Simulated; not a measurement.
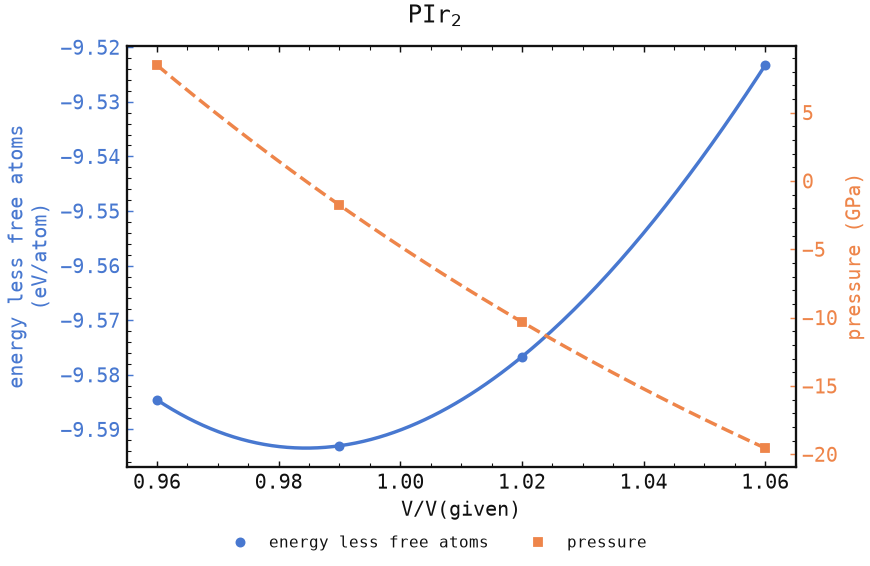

The plot gives the computed energy less free atoms and pressure against V/V(given) for PIr₂, space group Fm-3m (No. 225).

Cell as given: a = 3.914 Å, b = 3.914 Å, c = 3.914 Å, α = 60.00°, β = 60.00°, γ = 60.00°; 3 atoms.

Method: periodic Kohn-Sham DFT of a crystal at fixed atoms, scaled to the stated factor times the given cell; pressure positive in compression, energy less spherical unpolarised free atoms. Level: LDA.

method all-electron LAPW; relativity scalar; k mesh 11×11×11; occupations Fermi–Dirac; smearing width 0.05 eV; basis error target 1 (meV/atom); nucleus Gaussian.

V(given) is 14.13 Å³/atom.

The numbers behind the figure:

| V/V(given) | energy less free atoms (eV/atom) | pressure (GPa) |
| --- | --- | --- |
| 0.96 | −9.5846 | 8.5 |
| 0.99 | −9.5930 | −1.8 |
| 1.02 | −9.5767 | −10.3 |
| 1.06 | −9.5233 | −19.6 |

Limits of the calculation: no spin-orbit coupling on heavy atoms.

Cost: 4 timed runs behind this (inputs of 3 atoms) needed 28 to 29 s of wall time each, on one thread of Intel Xeon 6975P-C (Granite Rapids). The hosts were shared with other jobs. The program was a development build.
